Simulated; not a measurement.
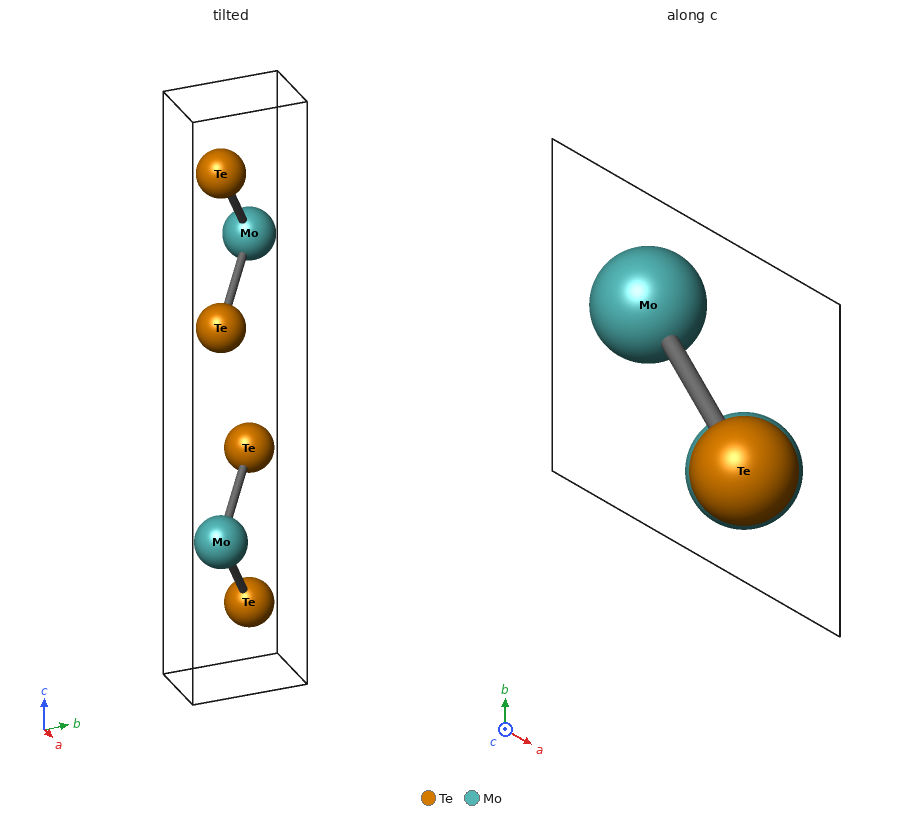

Ball-and-stick representation of a periodic structure, projected slightly off an axis and along the c axis. The box is the unit cell; atoms on or close to its faces, edges and corners are drawn wherever they repeat.

Te2Mo, a = 3.497 Å, b = 3.497 Å, c = 13.702 Å, α = 90.00°, β = 90.00°, γ = 120.00°. Within 0.01 Å the space group is P6_3/mmc (No. 194), primitive hexagonal: 2H molybdenite (MoS₂) type. It goes back to a structure listed in the Materials Project. Earlier steps of the study may have refined or changed the cell and positions. An electronic-structure calculation with the program was run on it.

This one geometry was computed with an electronic-structure code (DFT, plane waves, PAW) at four levels of theory: PBEsol, PBE+D3(BJ) with spin-orbit coupling, PBE+D3(BJ) and r2SCAN.

Q: Which level gives the highest pressure at this volume, and what does that say about its equilibrium volume?

A: Highest: r2SCAN (3.1 GPa), which points to the largest equilibrium volume. Lowest, with the smallest volume: PBEsol (-0.5 GPa). Levels within 0.5 GPa of each other can't be told apart.

Q: How does the band gap change with the level of theory?

A: PBEsol: a gap of 0.58 eV, indirect; PBE+D3(BJ) with spin-orbit coupling: a gap of 0.58 eV, indirect; PBE+D3(BJ): a gap of 0.60 eV, indirect; r2SCAN: a gap of 0.71 eV, indirect.

Q: Collect the results in a table.

A:
| level | cutoff (eV) | k-mesh of the run's cell | gap (eV) | pressure (GPa) |
| --- | --- | --- | --- | --- |
| PBEsol | 420 | 9×9×2 | 0.58 | -0.5 |
| PBE+D3(BJ) with spin-orbit coupling | 420 | 9×9×2 | 0.58 | 0.1 |
| PBE+D3(BJ) | 420 | 9×9×2 | 0.60 | 0.0 |
| r2SCAN | 500 | 9×9×2 | 0.71 | 3.1 |

Gaps are taken on the k-mesh, the band path or extra points of each run.

Wall times with 6 atoms in the input: PBE+D3(BJ) single point, 60 s; PBEsol single point, 64 s; r2SCAN single point, 79 s; PBE+D3(BJ) single point with spin-orbit coupling, 3.3 min. They ran on one thread of Intel Xeon 6975P-C (Granite Rapids). Launch command: `dft run input.yaml --threads 1 --pin off --max-ram 2560MiB --backend cpu --events-out ev --progress --plain --runs-dir out`. This isn't a like-for-like benchmark. The hosts were shared, and the program was a development build.
